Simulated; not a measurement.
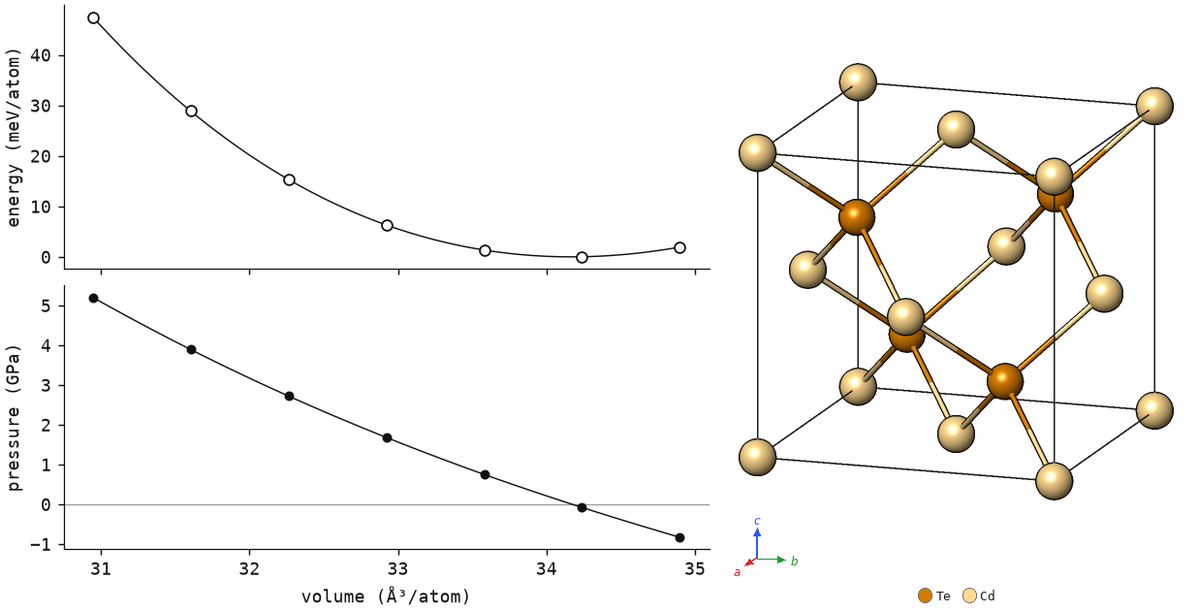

Figure. Energy and pressure against volume for CdTe, space group F-43m (No. 216). The conventional cell is drawn beside the plot.

A third-order Birch–Murnaghan fit gives V0 = 34.17 Å³/atom, B0 = 41.4 GPa and B′ = 4.8. The energy is 47.49 meV/atom at volume 30.95 Å³/atom and 1.93 meV/atom at 34.90 Å³/atom; the lowest computed point is at volume 34.24 Å³/atom (0.02 meV/atom). The pressure falls from 5.20 GPa at volume 30.95 Å³/atom to −0.83 GPa at 34.90 Å³/atom, and changes sign near 34.18 Å³/atom.

Method: all-electron LAPW DFT, no spin polarisation; energies at scaled volumes of the given cell, shape and fractions fixed, counted from the fit's minimum, third-order Birch-Murnaghan fit. Level: PBEsol.

| setting | value |
| --- | --- |
| k mesh | 7×7×7 |
| occupations | Fermi–Dirac |
| smearing width | 0.05 eV |
| potentials | all electron LAPW, scalar relativistic |
| program settings | basis error eV/atom 0.0005 |

Cell as given: a = 4.533 Å, b = 4.533 Å, c = 4.533 Å, α = 60.00°, β = 60.00°, γ = 60.00°; 2 atoms.

Timing: the PBEsol equation of state behind this (2 atoms in its input) took 3.8 min (wall time) on one thread of Intel Xeon at 2.5 GHz (Skylake/Cascade Lake). The host was shared with other jobs. The program was a development build.
